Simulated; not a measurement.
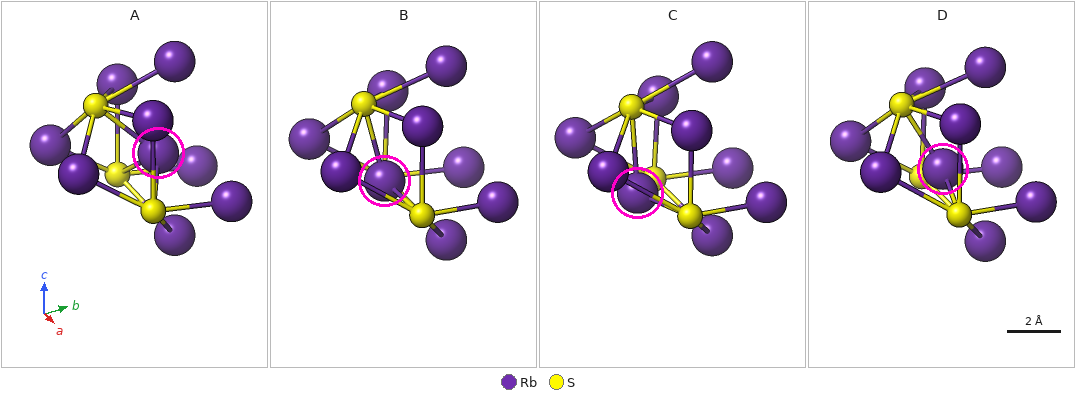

4 geometries from a converged minimum-energy path of a defect cell of composition Rb15S8 with a Rb vacancy (23 atoms in the cell), shuffled. Style: ball-and-stick. Shown: the atoms within 4.4 Å of the middle of the path, slightly off an axis. The moving atom is ringed, with any periodic copies. Bonds to atoms that aren't drawn are left out.

These are results of an electronic-structure code, DFT, PAW plane waves, PBE, not measurements. Set-up: plane-wave cutoff 420 eV; k-point mesh 2 × 2 × 2; Gaussian smearing 0.1 eV; 3 movable images; climbing image; force threshold 0.05 eV/Å; iteration limit 40.

Question: Which frame is the top of the path?

Answer: D. In order along the path, whose images run from 0 to 4: A (image 0, 0.00 eV), D (image 2, +0.07 eV), B (image 3, −0.14 eV), C (image 4, −0.36 eV). It is a vacancy jump: a nearby atom moves into the empty site and leaves its own site empty. A Rb atom travels furthest, 2.71 Å from end to end, along [−1 −2 −2], on a straight line. At the highest image its nearest neighbour (S) is 3.03 Å away, against 3.21 Å at the start, and the surrounding atoms stand up to 0.28 Å off the mean of their end positions.

Limits of the set-up: the cell has an odd number of electrons but was run without spin polarisation; the k-point mesh may be coarse for a cell with partly filled bands; the periodic images lie only 6.9 Å apart, so the values are limited by the cell's size.

Cost: the run behind this (23 atoms in its input) needed 7.1 min on 4 threads of Arm Neoverse V1, with a peak memory of 3.1 GiB. Launch command: `dft run input.yaml --threads 4 --pin off --max-ram 8192MiB --backend cpu --events-out ev --progress --plain --runs-dir out`. The host was shared, so the time is rough. The program was a development build.
